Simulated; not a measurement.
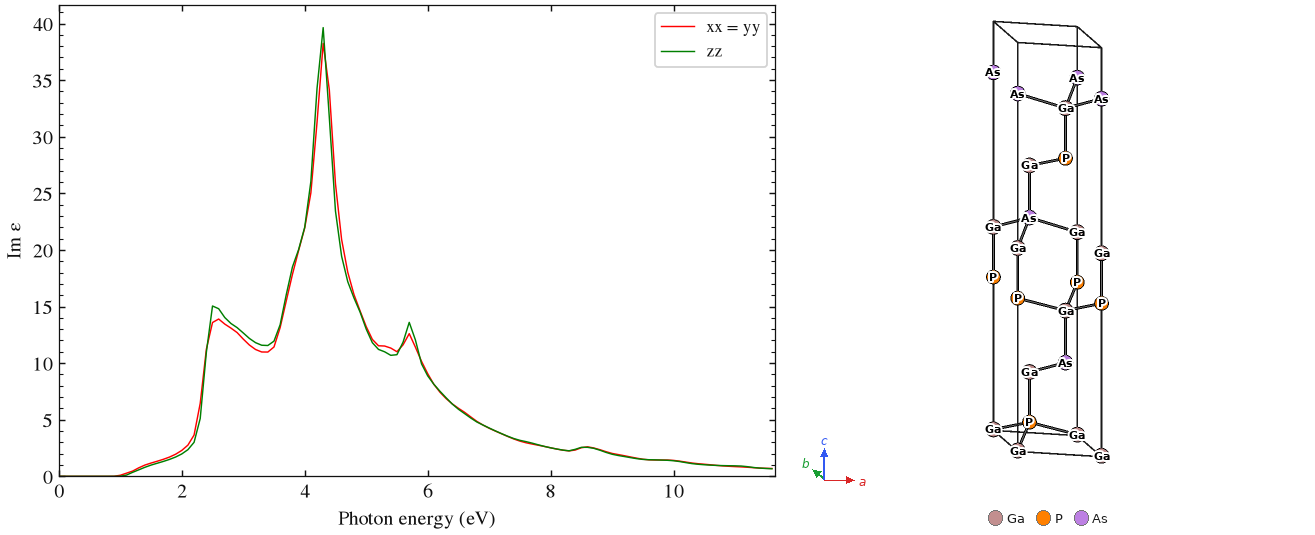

Imaginary part of the dielectric function from interband transitions, 12×12×12 mesh, 0.1 eV broadening. The structure is drawn too.

System: Ga2AsP, space group R3m, 4 atoms in the cell.

```yaml
crystal:
  lattice:
    - [1.94286, 1.12171, 6.34961]
    - [-1.94286, 1.12171, 6.34961]
    - [0.00000, -2.24342, 6.34961]
  atoms:
    - { symbol: Ga, position: [0.99756, 0.99756, 0.99756] }
    - { symbol: Ga, position: [0.50252, 0.50252, 0.50252] }
    - { symbol: P, position: [0.62511, 0.62511, 0.62511] }
    - { symbol: As, position: [0.12480, 0.12480, 0.12480] }
```

Level of theory: DFT LDA, scalar-relativistic, plane waves, PAW, no spin polarisation, 12×12×12 k mesh, 420 eV cutoff, Gaussian smearing of 0.01 eV.

Q: Where does absorption set in?

A: The smallest direct gap is 1.03 eV; Im ε reaches a twentieth of its peak at about 2.0 eV, so absorption builds up slowly above the gap.

Q: What does the number of distinct curves say about the crystal?

A: Two diagonal components agree and the third differs: the response is uniaxial.

Q: Where are the main peaks of Im ε?

A: The most prominent peaks of Im ε (xx = yy) lie at 4.3 eV (38). For zz they lie at 4.3 eV (40).

Q: Does it absorb visible light at this level?

A: It absorbs visible light at this level: direct transitions start below the visible range, in the infrared (semilocal gaps are too small, so the true onset lies higher).

Independent particles: no excitons or local fields.

The LDA single point behind this (4 atoms in its input) needed 4.9 min (wall time) on 2 threads of virtual AMD Turin (Zen 5), with a peak memory of 2.1 GiB. Command: `dft run input.yaml --threads 2 --pin off --max-ram 6144MiB --backend cpu --events-out ev --progress --plain --runs-dir out`. The host was shared, so the time is rough. The program was a development build.
